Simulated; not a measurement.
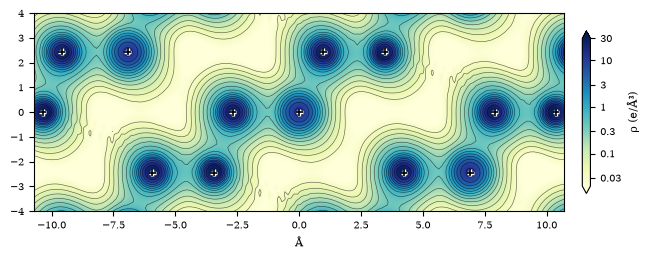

The valence charge density (pseudo) on a plane through atoms (crosses mark nuclei in the plane).

The calculation used an electronic-structure code, DFT PBE, scalar-relativistic, plane waves, PAW.

Candidates:
A. CsPbF₃, a = 4.91 Å, b = 4.91 Å, c = 4.91 Å, α = 90.00°, β = 90.00°, γ = 90.00°. Space group Pm-3m.
B. InGaAs₂, a = 4.22 Å, b = 4.22 Å, c = 20.74 Å, α = 90.00°, β = 90.00°, γ = 120.00°. Space group R3m; a cell that goes back to a database of computed crystals (as listed there, or changed since), not necessarily the ambient phase.
C. NiSe₂, a = 5.96 Å, b = 5.96 Å, c = 5.96 Å, α = 90.00°, β = 90.00°, γ = 90.00°. Space group Pa-3; not relaxed (largest force 0.4 eV/Å); computed without spin polarisation.

Which candidate gave the map?

Candidate B: InGaAs₂ on the (110) plane of the conventional cell, which holds In, Ga and As. Ga–As (2.48 Å): the density is about 0.47 e/Å³ at the midpoint. In–As (2.63 Å): ρ at the midpoint is about 0.41 e/Å³.

Wall time of the runs, where recorded: PBE cell relaxation (5 atoms), 10 s on one thread; PBE single point (12 atoms), 29 s on 2 threads. They ran on Arm Neoverse V1. This isn't a like-for-like benchmark. The hosts were shared, so the times are rough. The program was a development build.
